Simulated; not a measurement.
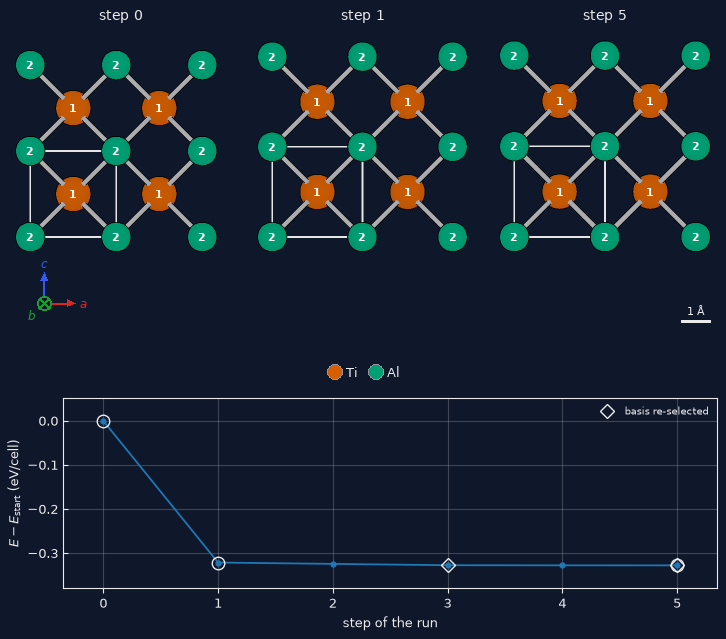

Frames of a relaxation of a crystal of TiAl (set up in Pm-3m) (coarse preliminary run), marked on the history of the run. Style: ball-and-stick. Shown: the cell of the calculation, repeated 2 × 1 × 2 with one cell outlined, along the b axis.

The calculation used an electronic-structure code, DFT PBE, scalar-relativistic, plane waves, PAW. Settings: plane-wave cutoff 420 eV; k-point mesh 6 × 6 × 6; occupations gaussian; smearing width 0.1 eV; no spin polarisation; cell and atoms relaxed; force threshold 0.05 eV/Å; at most 80 steps.

Describe the path.

The atoms keep their places relative to the cell (all moves are under 0.005 Å). Cell: a = b = c 3.018 → 3.184 Å (+5.5 %). Volume +17.5 %. Some distances before and after: Ti1–Ti1 3.018 → 3.184 Å, Ti1–Al2 2.614 → 2.758 Å. The space group stays Pm-3m (No. 221). Over 3 accepted moves (5 points after the start) the energy falls by 0.327 eV per cell of the calculation. All forces vanish by symmetry, so only the cell relaxes. The pressure goes from 24.92 to 0.03 GPa. At 2 points the geometry stayed and the basis and grid were re-selected for the new cell (energy shift of 3.0 meV per cell of the calculation at most each time). Energy changes below include the shifts from bases selected anew. From step 0 to 1: volume +15.3 %, energy −0.321 eV per cell of the calculation. From step 1 to 5: volume +1.8 %, energy −6.4 meV per cell of the calculation.

```csv
step,"E − E(0), meV/atom","pressure, GPa","volume, Å³/atom",note
0,0.00,24.92,13.744,
1,-160.55,1.99,15.854,
2,-162.07,0.38,16.068,
3,-163.59,0.56,16.068,"same geometry, new basis"
4,-163.71,0.03,16.144,
5,-163.73,0.03,16.144,"same geometry, new basis"
```

Time and hardware: a run of the PBE cell relaxation behind this (2 atoms in its input) needed 4.7 s of wall time on one thread of Arm Neoverse V1. Launch command: `dft run input.yaml --threads 1 --pin off --max-ram 2560MiB --backend cpu --events-out ev --progress --plain --runs-dir out`. The host was shared, so the time is rough. The program was a development build.
